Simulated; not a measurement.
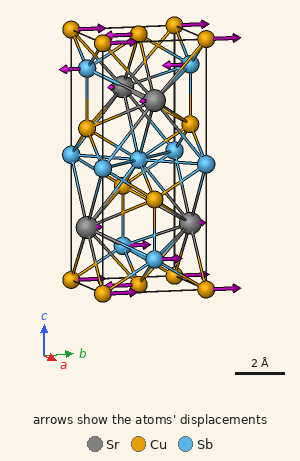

The lowest optical mode of a crystal of SrCu2Sb2, space group P4/nmm (No. 129), at the zone centre. The purple arrows give the relative displacements of the atoms. Style: ball-and-stick. Shown: the cell of the calculation, slightly off an axis.

These are results of DFT LDA, scalar-relativistic, plane waves, PAW, not measurements.

The input:
```yaml
crystal:
  lattice:
    - [4.4798696354, 0.0, 0.0]
    - [0.0, 4.4798696354, 0.0]
    - [0.0, 0.0, 10.4807712116]
  atoms:
    - { symbol: Sr, position: [0.5, 0.0, 0.2371505231] }
    - { symbol: Sr, position: [0.0, 0.5, 0.7628494769] }
    - { symbol: Cu, position: [0.5, 0.0, 0.6324164958] }
    - { symbol: Cu, position: [0.0, 0.0, 0.0] }
    - { symbol: Cu, position: [0.0, 0.5, 0.3675835042] }
    - { symbol: Cu, position: [0.5, 0.5, 0.0] }
    - { symbol: Sb, position: [0.0, 0.5, 0.1282614148] }
    - { symbol: Sb, position: [0.5, 0.5, 0.5] }
    - { symbol: Sb, position: [0.0, 0.0, 0.5] }
    - { symbol: Sb, position: [0.5, 0.0, 0.8717385852] }
basis:
  ecutwfc: 420
kpoints:
  mp_grid: { grid: [8, 8, 4] }
hamiltonian:
  xc: lda
scf:
  occupations: { method: fermi_dirac, width: 0.15 }
output:
  eigenvalues: true
phonons:
  method: dfpt
  eigenvectors: true
```

Command:
```bash
dft run input.yaml --threads 2 --pin off --max-ram 6144MiB --backend cpu --events-out ev --progress --plain --runs-dir out
```

The frequencies depend somewhat on the k-mesh and the smearing.

**Is the structure stable against all modes at this point?**

No. This is the E_g mode (doubly degenerate; one member of the set is drawn) at 29i cm⁻¹, the lowest optical level, Raman-active by symmetry. The Cu (2c) and Sb (2b) atoms hardly move; atoms of one kind move against one another, with no net shift of any sublattice; the kinetic energy is shared as Sb 50 %, Cu 46 %, Sr 4 %. The frequency is imaginary, so the structure is unstable against this distortion. Freezing in the drawn pattern lowers the space group from P4/nmm to P2₁/m (No. 11).

Run time: the LDA phonon run behind this took 36 min of wall time on 2 threads of Intel Xeon at 2.5 GHz (Skylake/Cascade Lake), with a peak memory of 3.7 GiB. The host was shared with other jobs. The program was a development build.
